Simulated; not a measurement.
# What a change does: single-point calculation on ZrN

System: ZrN (interface cell, 24 atoms in the cell).
Method of the first run: DFT, PBE, plane waves, PAW, Ueff = 5 eV on Zr d, no spin polarisation.

The structure derives from an entry of the Crystallography Open Database. Text and figures count atoms from 1; the logs count them from 0 in places.

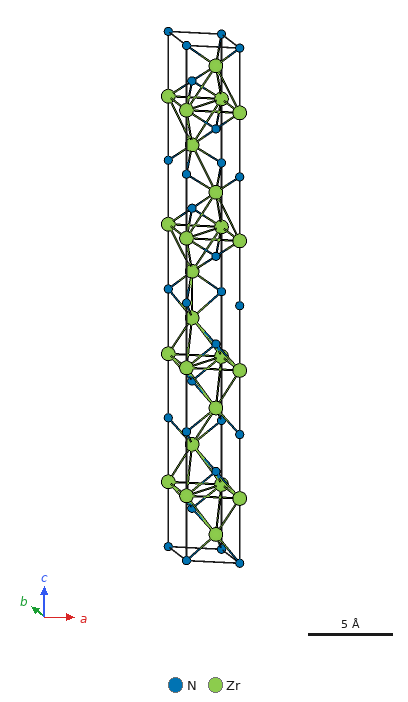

Figure 1. The input geometry (ball-and-stick view of the cell of the calculation, seen slightly off an axis). Near neighbours in the crystal (not all of them lie inside the picture): N has 6 Zr at 2.27 to 2.37 Å; Zr has 6 N at 2.29 to 2.31 Å and 12 Zr at 3.20 to 3.28 Å; Zr has 6 N at 2.27 to 2.37 Å and 10 Zr at 2.91 to 3.25 Å.

**Input file, the first run**
```yaml
crystal:
  lattice:
    - [3.2489768949, 0.0, 0.0]
    - [-1.6244884475, 2.8136965273, 0.0]
    - [0.0, 0.0, 32.1836719354]
  atoms:
    - { symbol: "N", position: [0.0, 0.0, 0.0] }
    - { symbol: Zr, position: [0.0, 0.0, 0.1257537071] }
    - { symbol: Zr, position: [0.6666666667, 0.3333333333, 0.0451840591] }
    - { symbol: "N", position: [0.3333333333, 0.6666666667, 0.0850748844] }
    - { symbol: Zr, position: [0.3333333333, 0.6666666667, 0.2093693274] }
    - { symbol: "N", position: [0.6666666667, 0.3333333333, 0.1675926965] }
    - { symbol: "N", position: [1.0, 1.0, 0.25] }
    - { symbol: Zr, position: [1.0, 0.0, 0.3742462929] }
    - { symbol: Zr, position: [0.6666666667, 0.3333333333, 0.2906306726] }
    - { symbol: "N", position: [0.3333333333, 0.6666666667, 0.3324073035] }
    - { symbol: Zr, position: [0.3333333333, 0.6666666667, 0.4548159409] }
    - { symbol: "N", position: [0.6666666667, 0.3333333333, 0.4149251156] }
    - { symbol: Zr, position: [0.0, 0.0, 0.8742462929] }
    - { symbol: Zr, position: [0.6666666667, 0.3333333333, 0.9548159409] }
    - { symbol: "N", position: [0.3333333333, 0.6666666667, 0.9149251156] }
    - { symbol: Zr, position: [0.3333333333, 0.6666666667, 0.7906306726] }
    - { symbol: "N", position: [0.6666666667, 0.3333333333, 0.8324073035] }
    - { symbol: "N", position: [1.0, 1.0, 0.75] }
    - { symbol: Zr, position: [1.0, 0.0, 0.6257537071] }
    - { symbol: Zr, position: [0.6666666667, 0.3333333333, 0.7093693274] }
    - { symbol: "N", position: [0.3333333333, 0.6666666667, 0.6675926965] }
    - { symbol: Zr, position: [0.3333333333, 0.6666666667, 0.5451840591] }
    - { symbol: "N", position: [0.6666666667, 0.3333333333, 0.5850748844] }
    - { symbol: "N", position: [1.0, 1.0, 0.5] }
basis:
  ecutwfc: 420
kpoints:
  mp_grid: { grid: [12, 12, 1] }
hamiltonian:
  xc: pbe
  hubbard: { sites: [{ species: Zr, l: d, u_eff: 5.0 }], double_counting: fll }
scf:
  occupations: { method: gaussian, width: 0.1 }
output:
  forces: true
  eigenvalues: true
  stress: true
```

Launched with:
```bash
dft run input.yaml --threads 2 --pin off --max-ram 5120MiB --backend cpu --events-out ev --progress --plain --runs-dir out
```

Hardware: 2 threads of Arm Neoverse V1, 24 GiB of memory available, shared host.

**Output, shortened to warnings, some set-up lines, iterations and results (the first run)**
```
Basis set: ecut = 420 eV, 5879 PW (Γ), exchange–correlation on 48×48×432 points (8 copies of the dense FFT grid, shifted against one another)
Symmetry: 24 space group operations
k-points: 19 of 144
Initial density: superposition of atomic densities (chi_scale 0.1, normalization cell, long waves of neutral atoms under a Hubbard term (reshape's long-wave potential 0.07 eV rms, cloud 2.46 Å wide))
[...]
SCF iter   1: F=—  HF=-54798.013814 eV  |F-HF|=—  |Δ(HF+E_count)|=         —  Δρ=7.26e-2  dr2=2.21e1  ethr=3.10e-3  ⟨swp⟩=5.5  Hψ=9277  notcnv=0  defer=7
SCF iter   2: F=—  HF=-54794.038747 eV  |F-HF|=—  |Δ(HF+E_count)|=    3.98e0  Δρ=3.06e-2  dr2=1.80e0  ethr=3.10e-3  ⟨swp⟩=2.7  Hψ=4020  notcnv=0  defer=287
SCF iter   3: F=—  HF=-54794.469744 eV  |F-HF|=—  |Δ(HF+E_count)|=   4.31e-1  Δρ=1.66e-2  dr2=4.44e-1  ethr=8.83e-4  ⟨swp⟩=2.1  Hψ=3459  notcnv=0  defer=290
SCF iter   4: F=—  HF=-54794.609260 eV  |F-HF|=—  |Δ(HF+E_count)|=   1.40e-1  Δρ=2.47e-3  dr2=3.61e-2  ethr=2.18e-4  ⟨swp⟩=2.0  Hψ=3065  notcnv=0  defer=290
SCF iter   5: F=—  HF=-54794.610817 eV  |F-HF|=—  |Δ(HF+E_count)|=   1.56e-3  Δρ=8.01e-4  dr2=3.89e-3  ethr=1.77e-5  ⟨swp⟩=2.0  Hψ=2973  notcnv=0  defer=290
SCF iter   6: F=—  HF=-54794.610801 eV  |F-HF|=—  |Δ(HF+E_count)|=   1.57e-5  Δρ=5.29e-4  dr2=1.36e-3  ethr=1.91e-6  ⟨swp⟩=2.0  Hψ=3012  notcnv=0  defer=290
SCF iter   7: F=—  HF=-54794.610642 eV  |F-HF|=—  |Δ(HF+E_count)|=   1.59e-4  Δρ=1.56e-4  dr2=2.20e-4  ethr=6.68e-7  ⟨swp⟩=2.0  Hψ=2976  notcnv=0  defer=290
SCF iter   8: F=—  HF=-54794.610632 eV  |F-HF|=—  |Δ(HF+E_count)|=   1.03e-5  Δρ=5.98e-5  dr2=3.87e-5  ethr=1.08e-7  ⟨swp⟩=2.0  Hψ=2929  notcnv=0  defer=290
SCF iter   9: F=—  HF=-54794.610588 eV  |F-HF|=—  |Δ(HF+E_count)|=   4.35e-5  Δρ=2.77e-5  dr2=2.59e-5  ethr=1.90e-8  ⟨swp⟩=2.0  Hψ=3164  notcnv=0  defer=290
SCF iter  10: F=—  HF=-54794.610587 eV  |F-HF|=—  |Δ(HF+E_count)|=   9.16e-7  Δρ=1.50e-5  dr2=1.18e-6  ethr=1.27e-8  ⟨swp⟩=1.7  Hψ=2170  notcnv=0  defer=290
SCF iter  11: F=—  HF=-54794.610587 eV  |F-HF|=—  |Δ(HF+E_count)|=   3.69e-8  Δρ=1.27e-5  dr2=5.35e-7  ethr=5.76e-10  ⟨swp⟩=2.0  Hψ=3147  notcnv=0  defer=290
SCF iter  12: F=-54794.610587 eV  HF=-54794.610587 eV  |F-HF|=1.35e-8  |Δ(HF+E_count)|=   1.02e-7  Δρ=2.04e-6  dr2=2.65e-8  ethr=4.90e-11  ⟨swp⟩=12.4  Hψ=11232  notcnv=0
SCF 1 converged in 12 iterations: F = -54794.610587 eV  dr2 = 2.65e-8
SCF converged after 12 iterations
Free energy (F): -54794.610587 eV
Harris-Foulkes:  -54794.610587 eV  (|F-HF|=1.35e-8)
Internal energy: -54794.559798 eV  (E = F + TS)
E sigma→0 (E₀):  -54794.585192 eV
Entropy (-TS):   -0.050790 eV (-2.116 meV/atom)
Fermi energy:    18.117495 eV
--- Per-component energies (eV) ---
  E_band       = -343.747281
  E_kinetic    = 5610.237917
  E_local      = -7708.013013  (includes V_loc(G=0)·N_el)
  E_nonlocal   = 1471.403245
  E_hartree    = 2336.611028
  E_xc         = -2692.415784
  E_vxc        = -3249.941047  (∫ρ·V_xc dr)
  E_hubbard    = 58.774630  (on-site DFT+U / exact-exchange correction)
  E_vhub       = 36.586398  (the Hubbard potential's part of the band-sum identity)
  E_paw        = -36963.095580  (= ΣΔE_a)
  E_vpaw       = -1177.244896  (= ΣTr[D̂ρ^β])
  E_aug_tail   = 0.001395  (compensation charges beyond the density's cutoff)
  E_ewald      = -16908.063636
  E_smearing   = -0.050790  (= −TS)
  E_closure    = 0.000000  (closes the sum)
  Σ components = -54794.610587   (vs F -54794.610587, Δ=0.00e0)
--- Forces (eV/Å), atoms counted from 1 ---
  atom   1  N      0.00000000     0.00000000     0.00000000
  atom   2  Zr     0.00000000     0.00000000     0.22603987
  atom   3  Zr     0.00000000    -0.00000000    -0.54849603
  atom   4  N      0.00000000     0.00000000     0.01361183
  atom   5  Zr    -0.00000000    -0.00000000    -0.07911078
  atom   6  N     -0.00000000    -0.00000000    -0.04642523
  atom   7  N     -0.00000000     0.00000000     0.00000000
  atom   8  Zr     0.00000000    -0.00000000    -0.22603987
  atom   9  Zr     0.00000000     0.00000000     0.07911078
  atom  10  N      0.00000000     0.00000000     0.04642523
  atom  11  Zr     0.00000000     0.00000000     0.54849603
  atom  12  N     -0.00000000    -0.00000000    -0.01361183
  atom  13  Zr    -0.00000000     0.00000000    -0.22603987
  atom  14  Zr     0.00000000    -0.00000000     0.54849603
  atom  15  N      0.00000000     0.00000000    -0.01361183
  atom  16  Zr     0.00000000    -0.00000000     0.07911078
  atom  17  N     -0.00000000    -0.00000000     0.04642523
  atom  18  N     -0.00000000    -0.00000000     0.00000000
  atom  19  Zr     0.00000000    -0.00000000     0.22603987
  atom  20  Zr     0.00000000     0.00000000    -0.07911078
  atom  21  N     -0.00000000     0.00000000    -0.04642523
  atom  22  Zr    -0.00000000     0.00000000    -0.54849603
  atom  23  N     -0.00000000    -0.00000000     0.01361183
  atom  24  N      0.00000000    -0.00000000    -0.00000000
  max |Σ_I F_I| component: 3.41e-16 eV/Å
--- Stress (GPa, compression-positive) ---
        5.034452       0.000000       0.000000
        0.000000       5.034452      -0.000000
[...]
```

For the second run the input was changed thus:
```diff
-  mp_grid: { grid: [12, 12, 1] }
+  mp_grid: { grid: [21, 21, 2] }
-  hubbard: { sites: [{ species: Zr, l: d, u_eff: 5.0 }], double_counting: fll }
```

How does the second run compare with the first run?

The total energies belong to different models, so their difference says nothing on which is more stable or more accurate. The largest force goes from 0.548 to 0.030 eV/Å. The SCF takes 9 iterations against 12. The irreducible k-points go from 19 to 96. On the same kind of shared host the second run took about 2.9 times as long. The two runs start from different initial densities, which also moves the count.

**Output, shortened to warnings, some set-up lines, iterations and results (the second run)**
```
Basis set: ecut = 420 eV, 5879 PW (Γ), exchange–correlation on 48×48×432 points (8 copies of the dense FFT grid, shifted against one another)
Symmetry: 24 space group operations
k-points: 96 of 882
Initial density: superposition of atomic densities (neutral atoms: chi_scale 0, normalization atom), corrected by the library's trained network
[...]
SCF iter   1: F=—  HF=-54854.654149 eV  |F-HF|=—  |Δ(HF+E_count)|=         —  Δρ=3.55e-3  dr2=4.62e-1  ethr=1.77e-3  ⟨swp⟩=4.4  Hψ=44533  notcnv=0  defer=23
SCF iter   2: F=—  HF=-54854.631143 eV  |F-HF|=—  |Δ(HF+E_count)|=   2.30e-2  Δρ=1.63e-3  dr2=1.32e-1  ethr=2.27e-4  ⟨swp⟩=1.0  Hψ=13920  notcnv=0  defer=34
SCF iter   3: F=—  HF=-54854.625476 eV  |F-HF|=—  |Δ(HF+E_count)|=   5.67e-3  Δρ=7.68e-4  dr2=8.11e-3  ethr=6.47e-5  ⟨swp⟩=1.7  Hψ=10872  notcnv=0  defer=34
SCF iter   4: F=—  HF=-54854.624779 eV  |F-HF|=—  |Δ(HF+E_count)|=   6.97e-4  Δρ=3.48e-4  dr2=1.99e-3  ethr=3.98e-6  ⟨swp⟩=2.1  Hψ=13831  notcnv=0  defer=34
SCF iter   5: F=—  HF=-54854.624554 eV  |F-HF|=—  |Δ(HF+E_count)|=   2.25e-4  Δρ=1.24e-4  dr2=7.52e-5  ethr=9.73e-7  ⟨swp⟩=2.0  Hψ=13575  notcnv=0  defer=34
SCF iter   6: F=—  HF=-54854.624466 eV  |F-HF|=—  |Δ(HF+E_count)|=   8.79e-5  Δρ=4.41e-5  dr2=8.21e-6  ethr=3.68e-8  ⟨swp⟩=2.0  Hψ=15889  notcnv=0  defer=37
SCF iter   7: F=—  HF=-54854.624466 eV  |F-HF|=—  |Δ(HF+E_count)|=   8.05e-7  Δρ=1.96e-5  dr2=1.60e-6  ethr=4.03e-9  ⟨swp⟩=2.0  Hψ=14994  notcnv=0  defer=37
SCF iter   8: F=—  HF=-54854.624465 eV  |F-HF|=—  |Δ(HF+E_count)|=   1.55e-7  Δρ=6.99e-6  dr2=4.23e-7  ethr=7.86e-10  ⟨swp⟩=2.0  Hψ=15031  notcnv=0  defer=37
SCF iter   9: F=-54854.624465 eV  HF=-54854.624465 eV  |F-HF|=6.01e-8  |Δ(HF+E_count)|=   4.51e-8  Δρ=1.96e-6  dr2=7.24e-8  ethr=4.90e-11  ⟨swp⟩=9.6  Hψ=49906  notcnv=0
SCF 1 converged in 9 iterations: F = -54854.624465 eV  dr2 = 7.24e-8
SCF converged after 9 iterations
Free energy (F): -54854.624465 eV
Harris-Foulkes:  -54854.624465 eV  (|F-HF|=6.01e-8)
Internal energy: -54854.588985 eV  (E = F + TS)
E sigma→0 (E₀):  -54854.606725 eV
Entropy (-TS):   -0.035480 eV (-1.478 meV/atom)
Fermi energy:    17.276851 eV
--- Per-component energies (eV) ---
  E_band       = -379.121806
  E_kinetic    = 5600.861785
  E_local      = -7711.430525  (includes V_loc(G=0)·N_el)
  E_nonlocal   = 1478.528055
  E_hartree    = 2338.501310
  E_xc         = -2688.242026
  E_vxc        = -3244.933690  (∫ρ·V_xc dr)
  E_paw        = -36964.745328  (= ΣΔE_a)
  E_vpaw       = -1179.156434  (= ΣTr[D̂ρ^β])
  E_aug_tail   = 0.001380  (compensation charges beyond the density's cutoff)
  E_ewald      = -16908.063636
  E_smearing   = -0.035480  (= −TS)
  E_closure    = 0.000000  (closes the sum)
  Σ components = -54854.624465   (vs F -54854.624465, Δ=0.00e0)
--- Forces (eV/Å), atoms counted from 1 ---
  atom   1  N     -0.00000000     0.00000000     0.00000000
  atom   2  Zr     0.00000000     0.00000000    -0.02259522
  atom   3  Zr     0.00000000    -0.00000000    -0.03003150
  atom   4  N     -0.00000000     0.00000000     0.00860777
  atom   5  Zr    -0.00000000    -0.00000000    -0.02280459
  atom   6  N     -0.00000000    -0.00000000     0.02618466
  atom   7  N     -0.00000000     0.00000000    -0.00000000
  atom   8  Zr     0.00000000    -0.00000000     0.02259522
  atom   9  Zr     0.00000000     0.00000000     0.02280459
  atom  10  N      0.00000000     0.00000000    -0.02618466
  atom  11  Zr    -0.00000000     0.00000000     0.03003150
  atom  12  N      0.00000000    -0.00000000    -0.00860777
  atom  13  Zr    -0.00000000     0.00000000     0.02259522
  atom  14  Zr     0.00000000    -0.00000000     0.03003150
  atom  15  N      0.00000000     0.00000000    -0.00860777
  atom  16  Zr     0.00000000    -0.00000000     0.02280459
  atom  17  N     -0.00000000    -0.00000000    -0.02618466
  atom  18  N     -0.00000000     0.00000000     0.00000000
  atom  19  Zr     0.00000000    -0.00000000    -0.02259522
  atom  20  Zr     0.00000000     0.00000000    -0.02280459
  atom  21  N      0.00000000     0.00000000     0.02618466
  atom  22  Zr    -0.00000000     0.00000000    -0.03003150
  atom  23  N      0.00000000    -0.00000000     0.00860777
  atom  24  N      0.00000000    -0.00000000    -0.00000000
  max |Σ_I F_I| component: 2.66e-17 eV/Å
--- Stress (GPa, compression-positive) ---
       -1.416403       0.000000       0.000000
        0.000000      -1.416403      -0.000000
        0.000000      -0.000000       0.070527
  P = ⅓ Tr σ = -0.9208 GPa (-9.208 kbar)
```

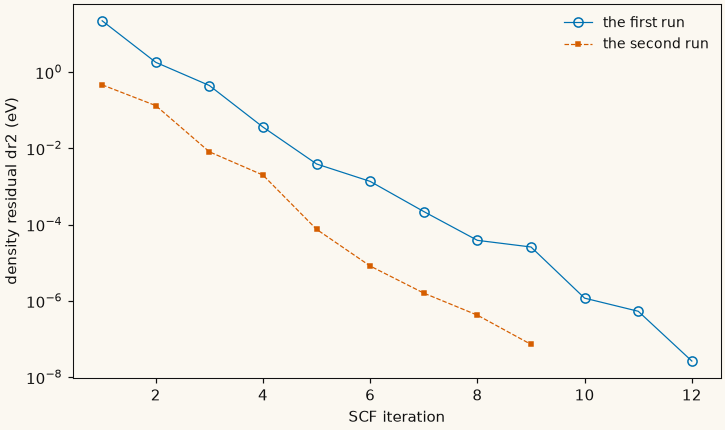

Figure 2. Convergence of the two runs: density residual dr2 against the SCF iteration. The first run takes 12 iterations in all, and the second run takes 9.

**The two runs side by side**

```csv
quantity,the first run,the second run
outcome,converged,converged
free energy per atom (eV),−2283.1088,−2285.6094
"energy per atom, smearing taken to zero (eV)",−2283.1077,−2285.6086
gap on the mesh (eV),0.00,0.00
largest force (eV/Å),0.548,0.030
SCF iterations,12,9
irreducible k-points,19,96
plane waves at Γ,5879,5879
wall time (shared host),45 s,2.1 min
```
